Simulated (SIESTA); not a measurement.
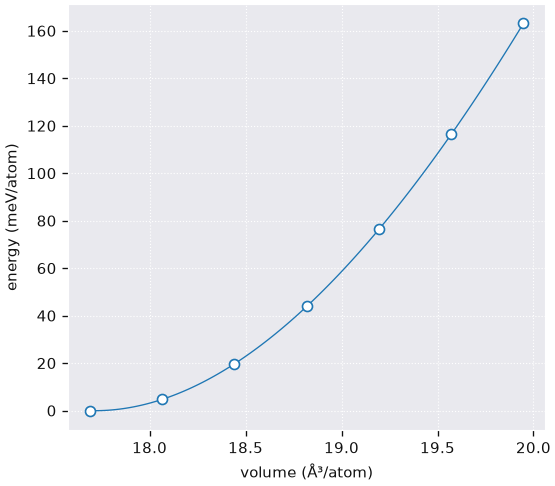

Plotted: energy against volume.

Method: DFT in numerical atomic orbitals with pseudopotentials, no spin polarisation; energies at scaled volumes of the given cell, shape and fractions fixed, counted from the fit's minimum, third-order Birch-Murnaghan fit (SIESTA 5.4.2). Level: LDA.

### For which of these solids was it computed?
A. Ta, P6_3/mmc (No. 194)
B. HfN, Fm-3m (No. 225)
C. Si₂W, P6_222 (No. 180)

A, Ta: energy from 0 meV/atom to 163 meV/atom, V0 17.71 Å³/atom, B0 225 GPa. The others give: HfN, energy from 0.06 meV/atom to 65.91 meV/atom, V0 11.23 Å³/atom, B0 310 GPa; Si₂W, energy from 0.09 meV/atom to 83.60 meV/atom, V0 13.14 Å³/atom, B0 238 GPa.

For HfN, limits of the calculation: mulliken charges mean little with such far-reaching orbitals; short basis over semicore shells.

For Si₂W, limits of the calculation: mulliken charges mean little with such far-reaching orbitals; short basis over semicore shells; the atomic fractions, and in a volume scan the shape, are frozen while scaling, which makes layered, chain and framework solids too stiff.

For Ta, limits of the calculation: the fit and the printed pressures may not fully agree, or the minimum may lie near the end of the range; mulliken charges mean little with such far-reaching orbitals; short basis over semicore shells; the atomic fractions, and in a volume scan the shape, are frozen while scaling, which makes layered, chain and framework solids too stiff.

Timing: 3 timed runs behind this (LDA equation of state; inputs of 2 to 9 atoms) took 7.4 to 30 min of wall time each, on one thread of Arm Neoverse V1 or Arm Neoverse V2. The hosts were shared, so the times are rough.
